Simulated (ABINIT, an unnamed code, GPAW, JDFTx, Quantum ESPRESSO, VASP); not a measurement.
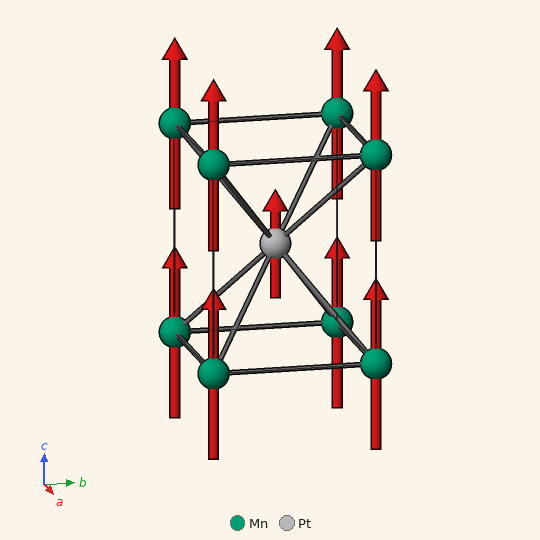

MnPt, CuAu (L1₀) type, space group P4/mmm (No. 123), a = 2.830 Å, b = 2.830 Å, c = 3.660 Å, α = 90.00°, β = 90.00°, γ = 90.00°. The run's cell of 2 atoms, with the site moments from GPAW (PAW data 1.2.1) as arrows (above 0.25 μB; red up, blue down). The cell is a structure as deposited in the Crystallography Open Database.

One fixed geometry in six programs or potential sets. Alike in all runs: functional PBE; k mesh 9 × 9 × 7 on the run's cell of 2 atoms; occupations fermi-dirac, width 0.05 eV; collinear spin, ferromagnetic start; no spin-orbit coupling. All runs are metallic.

| program | pressure (GPa) | net moment (μB per cell of 2) |
| --- | --- | --- |
| GPAW (PAW data 1.2.1) | 4.5 | 4.12 |
| unnamed-code LAPW (all-electron) | ? | ? |
| JDFTx (PseudoDojo 0.5 standard) | 5.5 | 4.24 |
| VASP (PBE potentials, release 64 Pt, Mn_pv) | 4.3 | 4.17 |
| Quantum ESPRESSO (SSSP 1.3 efficiency) | 4.2 | 4.19 |
| ABINIT (JTH PAW PBE v2.0) | 4.9 | 4.17 |

### Estimate the row of unnamed-code LAPW (all-electron).

A pressure of 4.3 GPa and a moment of 4.16 μB. The other rows span 4.2 to 5.5 GPa and 4.12 to 4.24 μB.

Plane-wave pressures hold the error of each finite cutoff. Each run keeps the magnetic state that it reached from a ferromagnetic start.

Caveat: a cell with one magnetic atom can't hold antiferromagnetic order, which such compounds often take.

How long it took:

|  | GPAW | unnamed code | JDFTx | VASP | Quantum ESPRESSO | ABINIT |
| --- | --- | --- | --- | --- | --- | --- |
| wall time | – | 72 s | – | – | – | – |
| run on | 1 thread | 2 threads | 1 thread | 1 core | 2 cores (one MPI rank each) | 1 thread |
| processor | Intel Xeon Platinum 8488C (Sapphire Rapids) | Intel Xeon at 2.5 GHz (Skylake/Cascade Lake) | Arm Neoverse V1 | Intel Xeon Platinum 8375C (Ice Lake) | Arm Neoverse V1 | Intel Xeon Platinum 8488C (Sapphire Rapids) |
| launch command | `OMP_NUM_THREADS=1 python run.py` | `dft run input.yaml --threads 2 --pin off --max-ram 6144MiB --backend cpu --events-out ev --progress --plain --runs-dir out` | `jdftx -c 1 -i MnPt.in -o MnPt.out` | `mpirun -np 1 vasp_std > vasp.out` | `OMP_NUM_THREADS=1 mpirun -n 2 pw.x -nk 2 -in pw.in > pw.out` | `abinit run.abi > log 2>&1` |

Each time is that of a single run on a shared host, so it is rough. A time includes anything else that the run computed. The unnamed code was a development build. The version of Quantum ESPRESSO was 7.5.
